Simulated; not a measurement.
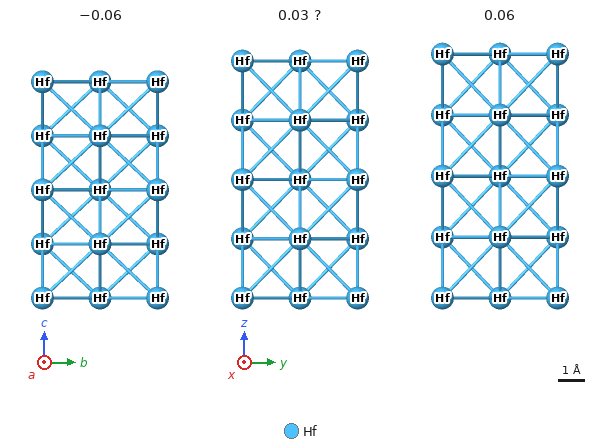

A crystal of Hf (Fm-3m): the cell is strained along z alone, with the atoms kept at their fractional coordinates. x, y and z are the Cartesian axes of the input. A ball-and-stick model of the conventional cell (4 times the calculation's cell), repeated 2 × 1 × 2 with one cell outlined, seen along the a axis. Lengths and directions refer to the drawn axes.

The calculation used DFT r2SCAN, scalar-relativistic, plane waves, PAW. Set-up: plane-wave cutoff 500 eV; k-point mesh 18 × 18 × 18; occupations gaussian; smearing width 0.15 eV; no spin polarisation. Energies (free energies at the smearing named) are counted from the cell as listed in its source, which wasn't relaxed.

| strain | E − E(ref) (meV/atom) |
| --- | --- |
| −0.0600 | 60.8 |
| −0.0450 | 38.2 |
| −0.0300 | 20.6 |
| −0.0150 | 7.9 |
| 0.0000 | 0.0 |
| 0.0150 | −3.3 |
| 0.0300 | ? |
| 0.0450 | 3.0 |
| 0.0525 | 7.1 |
| 0.0600 | 12.2 |

Estimate the missing energy from the other rows, and compare with the calculation.

A straight line between the two neighbours gives −0.1 meV/atom. A cubic through the four nearest rows (0.0000, 0.0150, 0.0450, 0.0525) gives, with Lagrange weights, (−0.1429)(0.0) + (0.6000)(−3.3) + (1.0000)(3.0) + (−0.4571)(7.1) = −2.2 meV/atom. The calculation gives −2.2 meV/atom, so the cubic is right to the digits shown and the straight line 2.1 meV/atom too high, as the curve bends upwards here.

The whole profile:

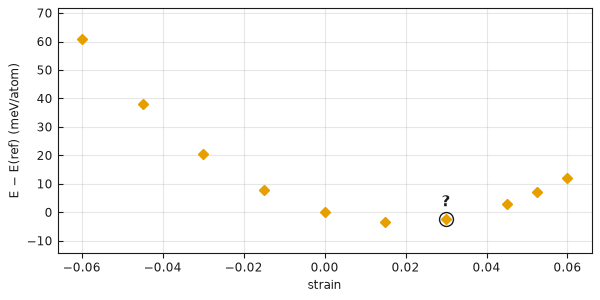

Time and hardware: 10 of the runs behind this (r2SCAN single point) took 9.1 to 29 s of wall time each (median 22 s), on one thread of Arm Neoverse V1. Launch command: `dft run input.yaml --threads 1 --pin off --max-ram 2560MiB --backend cpu --events-out ev --progress --plain --runs-dir out`. The hosts were shared, and the program was a development build.
